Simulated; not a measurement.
# Geometry relaxation of AlP (part 1 of 2)

System: AlP (F-43m, 2 atoms in the cell).
Method: DFT LDA, scalar-relativistic, plane waves, PAW, no spin polarisation.

The structure derives from an entry of the Crystallography Open Database. It belongs to a series of runs on one base structure; here: relaxed at 40 GPa. Figures and captions count atoms from 1; the log counts them from 0 in places.

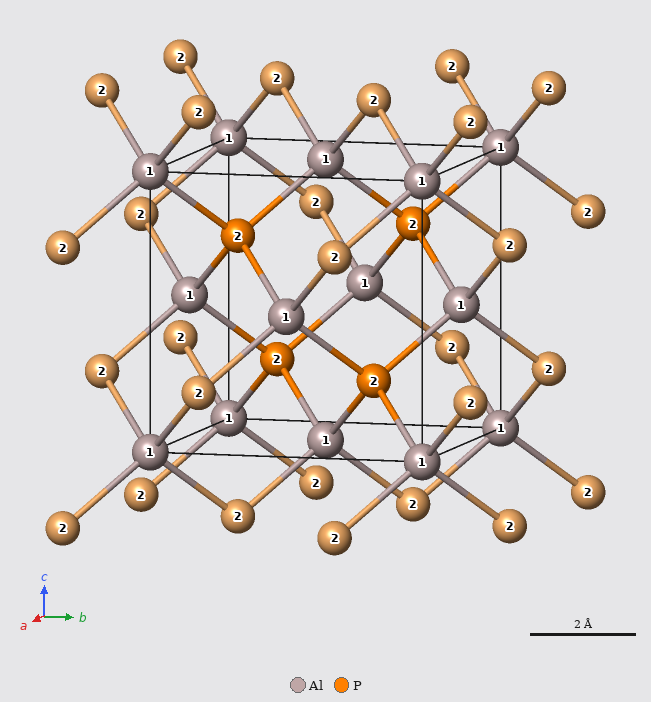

Figure 1. The input geometry (ball-and-stick view of the cell 4 times as large as that of the calculation, set on its symmetry axes, seen slightly off an axis; neighbours outside the cell are drawn fainter; atoms are numbered from 1 in the order of the input). Near neighbours in the crystal (not all of them lie inside the picture): Al has 4 P at 2.35 Å; P has 4 Al at 2.35 Å.

**Input file**
```yaml
crystal:
  lattice:
    - [0.0, 2.716978067, 2.716978067]
    - [2.716978067, 0.0, 2.716978067]
    - [2.716978067, 2.716978067, 0.0]
  atoms:
    - { symbol: Al, position: [0.0, 0.0, 0.0] }
    - { symbol: P, position: [0.75, 0.75, 0.75] }
basis:
  ecutwfc: 420
kpoints:
  mp_grid: { grid: [8, 8, 8] }
hamiltonian:
  xc: lda
scf:
  occupations: { method: fixed }
output:
  forces: true
  stress: true
  eigenvalues: true
  write_density: true
  write_potential: true
  elf: true
  volumetric_format: npy
relax:
  adjacent_minimum: "off"
  f_tol: 0.001
  max_steps: 60
  cell: { stress_tol: 0.02, p_target: 40.0 }
```

Launch command:
```bash
dft run input.yaml --threads 1 --pin off --max-ram 3072MiB --backend cpu --events-out ev --progress --plain --runs-dir out
```

**What the program printed**
```
Engine: dft, x86_64-unknown-linux-gnu
Pseudopotentials: kind: paw
Pseudopotential: Al, paw, valence charge 3, recommended cutoff 420 eV (normal), Al.paw
Pseudopotential: P, paw, valence charge 5, recommended cutoff 420 eV (normal), P.paw
Functional definition: SPW92
  exchange = slater_x
  correlation = pw_c
Crystal: 2 atoms, lattice volume = 40.113 Å³
Basis set: ecut = 420 eV, 749 PW (Γ)
Bands: 8, of which v1, the nominal top of the filled ones, is band 4 counted from 1 (3 counted from 0)
Symmetry: 24 space group operations
Space group: F-43m (ITA 216), of the structure as read, at distance tolerance 3.4e-5 Å
k-points: 29 of 512 (time reversal used)
Non-local potential: Al, projectors of the file, l = 0: 2, l = 1: 2, l = 2: 1
Non-local potential: P, projectors of the file, l = 0: 2, l = 1: 2, l = 2: 2
PAW form: soft (Blöchl's): semilocal exchange-correlation on the pseudo side does not see the compensation charge
PAW frozen core: Al, regenerated for the run's functional, and the local potential with it (the file was generated under x = pbe(κ = 0.804, μ = 0.2195149727645171), c = pbe(β = 0.06672455060314922))
PAW frozen core: P, regenerated for the run's functional, and the local potential with it (the file was generated under x = pbe(κ = 0.804, μ = 0.2195149727645171), c = pbe(β = 0.06672455060314922))
PAW one-centre angular grid: Al, 110 points (default); XC on 64 Gauss nodes
PAW one-centre angular grid: P, 110 points (default); XC on 64 Gauss nodes
Initial density: superposition of atomic densities (neutral atoms: chi_scale 0, normalization atom), corrected by the library's trained network
Initial wavefunctions: pseudopotential atomic-orbital guess
Functional: x = slater, c = lda
SCF iter   1: F=—  HF=-1240.043648 eV  |F-HF|=—  |Δ(HF+E_count)|=         —  Δρ=4.28e-3  dr2=7.29e-3  ethr=1.77e-3  ⟨swp⟩=5.3  Hψ=1703  notcnv=0  defer=51
preconditioner: auto → none  [insulator: Δε(μ)=1.384 eV  Ē_g=9.935 eV  n_scr=8 (ndim 8)  ℏωp=16.6 eV  f_vac=0.000  ε∞_Penn≈3.8]
SCF iter   2: F=—  HF=-1240.041558 eV  |F-HF|=—  |Δ(HF+E_count)|=   2.09e-3  Δρ=1.93e-3  dr2=8.98e-4  ethr=9.12e-5  ⟨swp⟩=2.7  Hψ=590  notcnv=0  defer=52
SCF iter   3: F=—  HF=-1240.041354 eV  |F-HF|=—  |Δ(HF+E_count)|=   2.04e-4  Δρ=4.91e-4  dr2=8.30e-5  ethr=1.12e-5  ⟨swp⟩=2.6  Hψ=359  notcnv=0  defer=52
SCF iter   4: F=—  HF=-1240.041342 eV  |F-HF|=—  |Δ(HF+E_count)|=   1.16e-5  Δρ=3.21e-5  dr2=3.87e-7  ethr=1.04e-6  ⟨swp⟩=2.1  Hψ=323  notcnv=0  defer=50
iter 5 did not close the SCF: its close was put off for the readings that it lacked (scf_convergence_deferred on its scf_iter line)
SCF iter   5: F=-1240.041342 eV  HF=-1240.041342 eV  |F-HF|=1.61e-8  |Δ(HF+E_count)|=   1.50e-7  Δρ=9.14e-6  dr2=2.63e-8  ethr=4.84e-9  ⟨swp⟩=2.1  Hψ=355  notcnv=0  defer=48
SCF iter   6: F=-1240.041342 eV  HF=-1240.041342 eV  |F-HF|=9.28e-11  |Δ(HF+E_count)|=   1.19e-8  Δρ=5.71e-7  dr2=1.88e-10  ethr=3.28e-10  ⟨swp⟩=11.6  Hψ=2350  notcnv=0
SCF 1 converged in 6 iterations: F = -1240.041342 eV  dr2 = 1.88e-10
  greatest PAW one-centre occupation: 0.777 electrons in one spin orbital (limit 2), on the P atom at site 1 (counted from 0), in its partial waves of l = 0
relax step   1: F+E_penalty+E_count = -1240.04134191 eV  Δ(F+E_penalty+E_count) = +0.000e0 eV  max|allowed force component| = 1.850e-16 eV/Å  Δτ_max = 0.0000 Å  P = -0.001 GPa  Ω = 40.113 Å³  (6 SCF iters, dr2 threshold 1.00e-7 eV, accepted)
Crystal: 2 atoms, lattice volume = 34.528 Å³
Basis set: ecut = 420 eV, 645 PW (Γ)
Initial density: handed on by an earlier stage of this run
Initial wavefunctions: those handed on with the density
iter 1 solved again at ethr=6.61e-4 eV; its pass at ethr=3.10e-3 eV (dr2=5.29e-2 eV) is discarded
SCF iter   1: F=—  HF=-1239.785793 eV  |F-HF|=—  |Δ(HF+E_count)|=         —  Δρ=9.99e-3  dr2=5.26e-2  ethr=6.61e-4  ⟨swp⟩=1.0  Hψ=1994  notcnv=0  defer=28
preconditioner: auto → none  [insulator: Δε(μ)=1.254 eV  Ē_g=10.750 eV  n_scr=8 (ndim 8)  ℏωp=17.9 eV  f_vac=0.000  ε∞_Penn≈3.8]
SCF iter   2: F=—  HF=-1239.763014 eV  |F-HF|=—  |Δ(HF+E_count)|=   2.28e-2  Δρ=3.07e-3  dr2=3.25e-3  ethr=6.57e-4  ⟨swp⟩=3.0  Hψ=412  notcnv=0  defer=52
SCF iter   3: F=—  HF=-1239.761149 eV  |F-HF|=—  |Δ(HF+E_count)|=   1.87e-3  Δρ=7.60e-4  dr2=1.89e-4  ethr=4.07e-5  ⟨swp⟩=3.5  Hψ=425  notcnv=0  defer=57
SCF iter   4: F=—  HF=-1239.761039 eV  |F-HF|=—  |Δ(HF+E_count)|=   1.10e-4  Δρ=1.60e-4  dr2=6.06e-6  ethr=2.36e-6  ⟨swp⟩=2.5  Hψ=359  notcnv=0  defer=53
SCF iter   5: F=-1239.761036 eV  HF=-1239.761036 eV  |F-HF|=2.30e-10  |Δ(HF+E_count)|=   2.85e-6  Δρ=5.41e-6  dr2=5.06e-9  ethr=2.50e-9  ⟨swp⟩=13.2  Hψ=2413  notcnv=0
SCF 2 converged in 5 iterations: F = -1239.761036 eV  dr2 = 5.06e-9
  greatest PAW one-centre occupation: 0.784 electrons in one spin orbital (limit 2), on the P atom at site 1 (counted from 0), in its partial waves of l = 0
relax step   2: F+E_penalty+E_count = -1239.76103583 eV  Δ(F+E_penalty+E_count) = +2.803e-1 eV  max|allowed force component| = 5.782e-17 eV/Å  Δτ_max = 0.0000 Å  P = +18.339 GPa  Ω = 34.528 Å³  energy of the carried Pulay correction = +1.773e-3 eV  (5 SCF iters, dr2 threshold 2.00e-7 eV, accepted)
Crystal: 2 atoms, lattice volume = 29.675 Å³
Basis set: ecut = 420 eV, 561 PW (Γ)
iter 1 solved again at ethr=7.48e-4 eV; its pass at ethr=3.10e-3 eV (dr2=5.99e-2 eV) is discarded
SCF iter   1: F=—  HF=-1238.815636 eV  |F-HF|=—  |Δ(HF+E_count)|=         —  Δρ=1.20e-2  dr2=5.94e-2  ethr=7.48e-4  ⟨swp⟩=1.0  Hψ=1980  notcnv=0  defer=33
preconditioner: auto → none  [insulator: Δε(μ)=0.841 eV  Ē_g=11.492 eV  n_scr=0 (ndim 8)  ℏωp=19.3 eV  f_vac=0.000  ε∞_Penn≈3.8]
SCF iter   2: F=—  HF=-1238.787441 eV  |F-HF|=—  |Δ(HF+E_count)|=   2.82e-2  Δρ=3.55e-3  dr2=3.41e-3  ethr=7.43e-4  ⟨swp⟩=3.0  Hψ=410  notcnv=0  defer=51
SCF iter   3: F=—  HF=-1238.784999 eV  |F-HF|=—  |Δ(HF+E_count)|=   2.44e-3  Δρ=8.64e-4  dr2=1.62e-4  ethr=4.26e-5  ⟨swp⟩=3.3  Hψ=424  notcnv=0  defer=58
SCF iter   4: F=—  HF=-1238.784874 eV  |F-HF|=—  |Δ(HF+E_count)|=   1.24e-4  Δρ=1.47e-4  dr2=4.13e-6  ethr=2.02e-6  ⟨swp⟩=2.4  Hψ=361  notcnv=0  defer=51
SCF iter   5: F=-1238.784872 eV  HF=-1238.784872 eV  |F-HF|=3.77e-10  |Δ(HF+E_count)|=   1.90e-6  Δρ=5.53e-6  dr2=5.30e-9  ethr=2.50e-9  ⟨swp⟩=13.9  Hψ=2251  notcnv=0
SCF 3 converged in 5 iterations: F = -1238.784872 eV  dr2 = 5.30e-9
  greatest PAW one-centre occupation: 0.796 electrons in one spin orbital (limit 2), on the P atom at site 1 (counted from 0), in its partial waves of l = 0
relax step   3: F+E_penalty+E_count = -1238.78487244 eV  Δ(F+E_penalty+E_count) = +9.762e-1 eV  max|allowed force component| = 3.238e-17 eV/Å  Δτ_max = 0.0000 Å  P = +49.565 GPa  Ω = 29.675 Å³  energy of the carried Pulay correction = +3.545e-3 eV  (5 SCF iters, dr2 threshold 2.00e-7 eV, accepted)
Crystal: 2 atoms, lattice volume = 31.010 Å³
Basis set: ecut = 420 eV, 609 PW (Γ)
iter 1 solved again at ethr=7.75e-5 eV; its pass at ethr=3.10e-3 eV (dr2=6.20e-3 eV) is discarded
SCF iter   1: F=—  HF=-1239.154399 eV  |F-HF|=—  |Δ(HF+E_count)|=         —  Δρ=3.69e-3  dr2=6.11e-3  ethr=7.75e-5  ⟨swp⟩=2.4  Hψ=1884  notcnv=0  defer=48
preconditioner: auto → none  [insulator: Δε(μ)=0.737 eV  Ē_g=11.195 eV  n_scr=0 (ndim 8)  ℏωp=18.9 eV  f_vac=0.000  ε∞_Penn≈3.8]
SCF iter   2: F=—  HF=-1239.151662 eV  |F-HF|=—  |Δ(HF+E_count)|=   2.74e-3  Δρ=1.11e-3  dr2=3.49e-4  ethr=7.63e-5  ⟨swp⟩=3.0  Hψ=411  notcnv=0  defer=51
SCF iter   3: F=—  HF=-1239.151432 eV  |F-HF|=—  |Δ(HF+E_count)|=   2.30e-4  Δρ=2.93e-4  dr2=2.00e-5  ethr=4.36e-6  ⟨swp⟩=3.0  Hψ=403  notcnv=0  defer=52
SCF iter   4: F=—  HF=-1239.151419 eV  |F-HF|=—  |Δ(HF+E_count)|=   1.32e-5  Δρ=4.66e-5  dr2=4.39e-7  ethr=2.50e-7  ⟨swp⟩=2.0  Hψ=334  notcnv=0  defer=35
SCF iter   5: F=-1239.151418 eV  HF=-1239.151418 eV  |F-HF|=2.75e-11  |Δ(HF+E_count)|=   1.63e-7  Δρ=2.03e-6  dr2=8.42e-10  ethr=2.50e-9  ⟨swp⟩=12.2  Hψ=2133  notcnv=0
SCF 4 converged in 5 iterations: F = -1239.151418 eV  dr2 = 8.42e-10
  greatest PAW one-centre occupation: 0.792 electrons in one spin orbital (limit 2), on the P atom at site 1 (counted from 0), in its partial waves of l = 0
relax step   4: F+E_penalty+E_count = -1239.15141849 eV  Δ(F+E_penalty+E_count) = -3.665e-1 eV  max|allowed force component| = 3.354e-17 eV/Å  Δτ_max = 0.0000 Å  P = +38.876 GPa  Ω = 31.010 Å³  energy of the carried Pulay correction = +3.033e-3 eV  (5 SCF iters, dr2 threshold 2.00e-7 eV, accepted)
Crystal: 2 atoms, lattice volume = 30.858 Å³
iter 1 solved again at ethr=8.79e-7 eV; its pass at ethr=3.10e-3 eV (dr2=7.03e-5 eV) is discarded
SCF iter   1: F=—  HF=-1239.114149 eV  |F-HF|=—  |Δ(HF+E_count)|=         —  Δρ=4.03e-4  dr2=7.23e-5  ethr=8.79e-7  ⟨swp⟩=2.6  Hψ=1738  notcnv=0  defer=35
preconditioner: auto → none  [insulator: Δε(μ)=0.785 eV  Ē_g=11.242 eV  n_scr=0 (ndim 8)  ℏωp=18.9 eV  f_vac=0.000  ε∞_Penn≈3.8]
SCF iter   2: F=—  HF=-1239.114116 eV  |F-HF|=—  |Δ(HF+E_count)|=   3.26e-5  Δρ=1.21e-4  dr2=4.10e-6  ethr=8.79e-7  ⟨swp⟩=2.2  Hψ=351  notcnv=0  defer=40
SCF iter   3: F=—  HF=-1239.114114 eV  |F-HF|=—  |Δ(HF+E_count)|=   2.77e-6  Δρ=3.13e-5  dr2=2.27e-7  ethr=5.13e-8  ⟨swp⟩=2.0  Hψ=346  notcnv=0  defer=43
SCF iter   4: F=-1239.114113 eV  HF=-1239.114113 eV  |F-HF|=2.52e-9  |Δ(HF+E_count)|=   1.61e-7  Δρ=5.10e-6  dr2=5.22e-9  ethr=2.50e-9  ⟨swp⟩=12.3  Hψ=2163  notcnv=0
SCF 5 converged in 4 iterations: F = -1239.114113 eV  dr2 = 5.22e-9
  greatest PAW one-centre occupation: 0.793 electrons in one spin orbital (limit 2), on the P atom at site 1 (counted from 0), in its partial waves of l = 0
relax step   5: F+E_penalty+E_count = -1239.11411340 eV  Δ(F+E_penalty+E_count) = +3.731e-2 eV  max|allowed force component| = 2.544e-17 eV/Å  Δτ_max = 0.0000 Å  P = +39.996 GPa  Ω = 30.858 Å³  energy of the carried Pulay correction = +3.091e-3 eV  (4 SCF iters, dr2 threshold 2.00e-7 eV, accepted)
Initial wavefunctions: pseudopotential atomic-orbital guess (no wavefunctions were taken with the density)
iter 1 solved again at ethr=1.92e-7 eV; its pass at ethr=3.10e-3 eV (dr2=1.54e-5 eV) is discarded
SCF iter   1: F=—  HF=-1239.112933 eV  |F-HF|=—  |Δ(HF+E_count)|=         —  Δρ=1.73e-4  dr2=8.47e-7  ethr=1.92e-7  ⟨swp⟩=3.3  Hψ=2443  notcnv=0  defer=53
preconditioner: auto → none  [insulator: Δε(μ)=0.779 eV  Ē_g=11.239 eV  n_scr=0 (ndim 8)  ℏωp=18.9 eV  f_vac=0.000  ε∞_Penn≈3.8]
SCF iter   2: F=—  HF=-1239.112935 eV  |F-HF|=—  |Δ(HF+E_count)|=   1.99e-6  Δρ=8.70e-5  dr2=2.16e-7  ethr=1.06e-8  ⟨swp⟩=1.1  Hψ=240  notcnv=0  defer=48
SCF iter   3: F=—  HF=-1239.112936 eV  |F-HF|=—  |Δ(HF+E_count)|=   6.45e-7  Δρ=3.55e-6  dr2=4.80e-9  ethr=2.70e-9  ⟨swp⟩=1.7  Hψ=296  notcnv=0  defer=48
SCF iter   4: F=—  HF=-1239.112936 eV  |F-HF|=—  |Δ(HF+E_count)|=   1.68e-9  Δρ=4.62e-7  dr2=1.98e-11  ethr=6.00e-11  ⟨swp⟩=2.1  Hψ=343  notcnv=0  defer=48
SCF iter   5: F=-1239.112936 eV  HF=-1239.112936 eV  |F-HF|=0.00e0  |Δ(HF+E_count)|=  1.43e-11  Δρ=8.09e-8  dr2=7.57e-13  ethr=1.00e-12  ⟨swp⟩=11.6  Hψ=1858  notcnv=0
SCF 6 converged in 5 iterations: F = -1239.112936 eV  dr2 = 7.57e-13
relax step   6: F+E_penalty+E_count = -1239.11293595 eV  Δ(F+E_penalty+E_count) = +1.177e-3 eV  max|allowed force component| = 4.279e-17 eV/Å  Δτ_max = 0.0000 Å  P = +39.949 GPa  Ω = 30.858 Å³  stress off target by 5.10e-2 GPa  SCF on the basis re-selected at this cell (its energy is not comparable with the rows above)  (5 SCF iters)
basis re-selected at this cell: Δ(F+E_penalty+E_count) = +1.177e-3 eV, ΔP = -0.047 GPa vs the last step (what re-selecting the basis moved, of the pressure what is left beyond the Pulay correction that the steps carried, after the strain that the cell walked since its last selection, with what the two solves' SCF thresholds leave and, on support functions, any second-order correction that the steps lacked; it is no measure of the basis error at this ecutwfc). The dense FFT grid was sized anew with the basis: this SCF ran on 24×24×24 points, the steps before it on 27×27×27, so part of this shift can come from that change (see relax.cell in the input reference). This SCF's stress stands 5.10e-2 GPa from its target on what of the cell is left free (relax.cell.stress_tol is 2.00e-2 GPa) and its largest allowed force component is 4.28e-17 eV/Å (relax.f_tol is 1.00e-3 eV/Å): not within both, so this SCF does not close the relaxation
Crystal: 2 atoms, lattice volume = 30.851 Å³
iter 1 solved again at ethr=1.82e-9 eV; its pass at ethr=3.10e-3 eV (dr2=1.45e-7 eV) is discarded
SCF iter   1: F=—  HF=-1239.111223 eV  |F-HF|=—  |Δ(HF+E_count)|=         —  Δρ=1.84e-5  dr2=1.50e-7  ethr=1.82e-9  ⟨swp⟩=2.0  Hψ=1692  notcnv=0
preconditioner: auto → none  [insulator: Δε(μ)=0.779 eV  Ē_g=11.241 eV  n_scr=0 (ndim 8)  ℏωp=18.9 eV  f_vac=0.000  ε∞_Penn≈3.8]
SCF iter   2: F=—  HF=-1239.111222 eV  |F-HF|=—  |Δ(HF+E_count)|=   6.76e-8  Δρ=5.51e-6  dr2=8.56e-9  ethr=1.82e-9  ⟨swp⟩=2.1  Hψ=349  notcnv=0
SCF iter   3: F=-1239.111222 eV  HF=-1239.111222 eV  |F-HF|=3.68e-10  |Δ(HF+E_count)|=   5.76e-9  Δρ=1.42e-6  dr2=4.71e-10  ethr=8.14e-11  ⟨swp⟩=8.1  Hψ=1669  notcnv=0
SCF 7 converged in 3 iterations: F = -1239.111222 eV  dr2 = 4.71e-10
relax step   7: F+E_penalty+E_count = -1239.11122247 eV  Δ(F+E_penalty+E_count) = +1.713e-3 eV  max|allowed force component| = 3.816e-17 eV/Å  Δτ_max = 0.0000 Å  P = +40.000 GPa  Ω = 30.851 Å³  energy of the carried Pulay correction = +3.075e-6 eV  (3 SCF iters, dr2 threshold 6.51e-9 eV, accepted)
iter 1 solved again at ethr=1.71e-7 eV; its pass at ethr=3.10e-3 eV (dr2=1.37e-5 eV) is discarded
SCF iter   1: F=—  HF=-1239.111223 eV  |F-HF|=—  |Δ(HF+E_count)|=         —  Δρ=1.60e-6  dr2=7.31e-10  ethr=1.71e-7  ⟨swp⟩=3.2  Hψ=2433  notcnv=0  defer=52
eigensolver tolerance schedule: the retry pair's looser diagonalisation over-reported the residual by 18736.48 of it (diagonalisation noise at an unbounded share of the residual, at the tolerance the schedule requests for it); recorded, not acted on — ethr = c·dr2/N_el stays at c = 1.0e-1
preconditioner: auto → none  [insulator: Δε(μ)=0.778 eV  Ē_g=11.240 eV  n_scr=0 (ndim 8)  ℏωp=18.9 eV  f_vac=0.000  ε∞_Penn≈3.8]
SCF iter   2: F=—  HF=-1239.111222 eV  |F-HF|=—  |Δ(HF+E_count)|=   2.28e-7  Δρ=9.09e-7  dr2=1.92e-10  ethr=9.14e-12  ⟨swp⟩=3.4  Hψ=454  notcnv=0  defer=48
SCF iter   3: F=—  HF=-1239.111222 eV  |F-HF|=—  |Δ(HF+E_count)|=  1.06e-10  Δρ=3.14e-7  dr2=2.06e-11  ethr=2.40e-12  ⟨swp⟩=2.4  Hψ=347  notcnv=0  defer=48
SCF iter   4: F=-1239.111222 eV  HF=-1239.111222 eV  |F-HF|=2.50e-12  |Δ(HF+E_count)|=  1.23e-11  Δρ=8.70e-8  dr2=2.93e-12  ethr=1.00e-12  ⟨swp⟩=10.2  Hψ=1963  notcnv=0
SCF 8 converged in 4 iterations: F = -1239.111222 eV  dr2 = 2.93e-12
relax step   8: F+E_penalty+E_count = -1239.11122247 eV  Δ(F+E_penalty+E_count) = -3.047e-11 eV  max|allowed force component| = 4.742e-17 eV/Å  Δτ_max = 0.0000 Å  P = +40.000 GPa  Ω = 30.851 Å³  stress off target by 3.34e-4 GPa  SCF on the basis re-selected at this cell (its energy is not comparable with the rows above)  (4 SCF iters)
```

Run time: the LDA cell relaxation behind this (2 atoms in its input) took 32 s of wall time on one thread of Intel Xeon at 2.5 GHz (Skylake/Cascade Lake), with a peak memory of 0.31 GiB. The host was shared, and the program was a development build.
